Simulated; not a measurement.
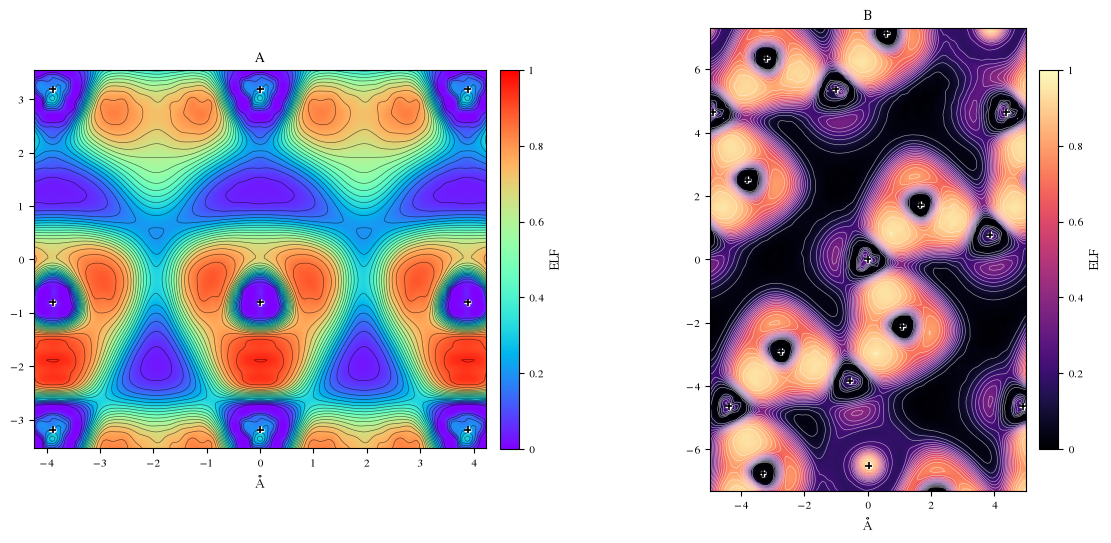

The electron localisation function of 2 systems, each on a plane through atoms (crosses mark nuclei in the plane).

All numbers below come from DFT PBE, scalar-relativistic, plane waves, PAW.

System 1: AlP, the (010) plane of the conventional cell. Space group P6₃mc; a cell that goes back to a database of computed crystals (as listed there, or changed since), not necessarily the ambient phase.

```cif
data_structure
_symmetry_space_group_name_H-M 'P 1'
_symmetry_Int_Tables_number 1
_cell_length_a 3.8876
_cell_length_b 3.8876
_cell_length_c 6.3808
_cell_angle_alpha 90.000
_cell_angle_beta 90.000
_cell_angle_gamma 120.000
_cell_volume 83.52
loop_
_atom_site_label
_atom_site_type_symbol
_atom_site_fract_x
_atom_site_fract_y
_atom_site_fract_z
_atom_site_occupancy
Al1 Al 0.33333 0.66667 0.00005 1
Al2 Al 0.66667 0.33333 0.50005 1
P1 P 0.33333 0.66667 0.37495 1
P2 P 0.66667 0.33333 0.87495 1
```

System 2: Al$_{18}$CuP$_{18}$ (cell with a defect), the (011̄) plane of the calculation cell. The program warned that a starting moment wasn't kept; spin-polarised.

Match each panel to its system.

Answer. Panel A is system 1, AlP: the plane holds Al and P. Al–P (2.39 Å): the ELF peaks at about 0.95 between the atoms, as expected for a covalent bond. Panel B is system 2, Al$_{18}$CuP$_{18}$: the plane holds Al, P and Cu. Al–P (2.39 Å): the ELF peaks at about 0.95 between the atoms.

Wall time of the runs: PBE cell relaxation (4 atoms), 10 s on 2 threads of Arm Neoverse V1; PBE relaxation (37 atoms), 5.4 min on 4 threads of Arm Neoverse V2. Launch command of the longer: `dft run input.yaml --threads 4 --pin off --max-ram 10240MiB --backend cpu --events-out ev --progress --plain --runs-dir out`. Each time covers all that its run computed. The hosts were shared, so the times are rough. The program was a development build.
